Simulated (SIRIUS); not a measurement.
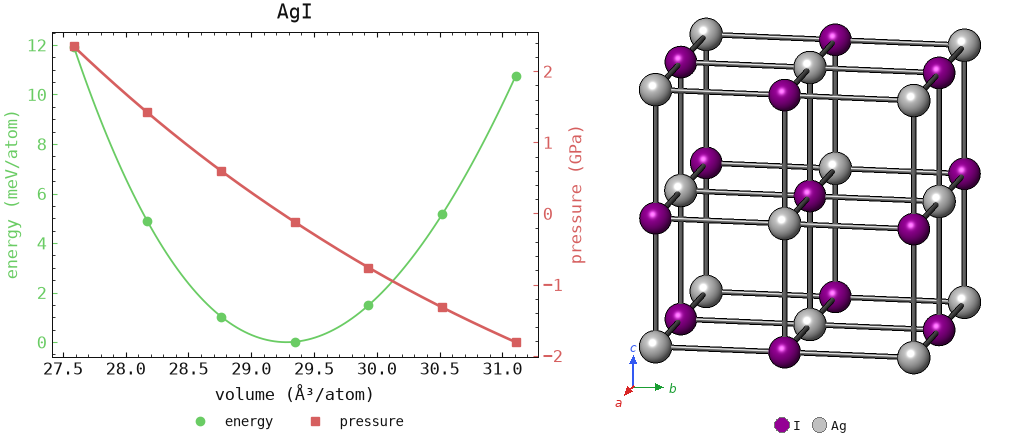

The plot gives the computed energy and pressure against volume for AgI, space group Fm-3m (No. 225). The conventional cell is drawn beside the plot.

Cell as given: a = 4.362 Å, b = 4.362 Å, c = 4.362 Å, α = 60.00°, β = 60.00°, γ = 60.00°; 2 atoms.

Computed with SIRIUS 7.10.0: plane-wave DFT, no spin polarisation; energies at scaled volumes of the given cell, shape and fractions fixed, counted from the fit's minimum, third-order Birch-Murnaghan fit. Level: PBE.

- k mesh: 8×8×8
- occupations: Fermi–Dirac
- smearing width: 0.05 eV
- potentials: dojo sr pbe 0.4.1 standard
- wave cutoff: 1127 eV
- density cutoff: 4507 eV

**What equilibrium volume and bulk modulus follow from the curve?**

A third-order Birch–Murnaghan fit gives V0 = 29.28 Å³/atom, B0 = 34.4 GPa and B′ = 5.3.

**Read off the course of the pressure.**

It falls from 2.35 GPa at volume 27.59 Å³/atom to −1.81 GPa at 31.11 Å³/atom, and changes sign near 29.25 Å³/atom.

The computed values:

```csv
volume (Å³/atom),energy (meV/atom),pressure (GPa)
27.59,11.93,2.35
28.17,4.88,1.42
28.76,1.03,0.60
29.35,0.01,-0.12
29.93,1.49,-0.76
30.52,5.16,-1.32
31.11,10.76,-1.81
```

The PBE equation of state behind this (2 atoms in its input) took 12 min on one thread of Arm Neoverse V1. The host was shared, so the time is rough.
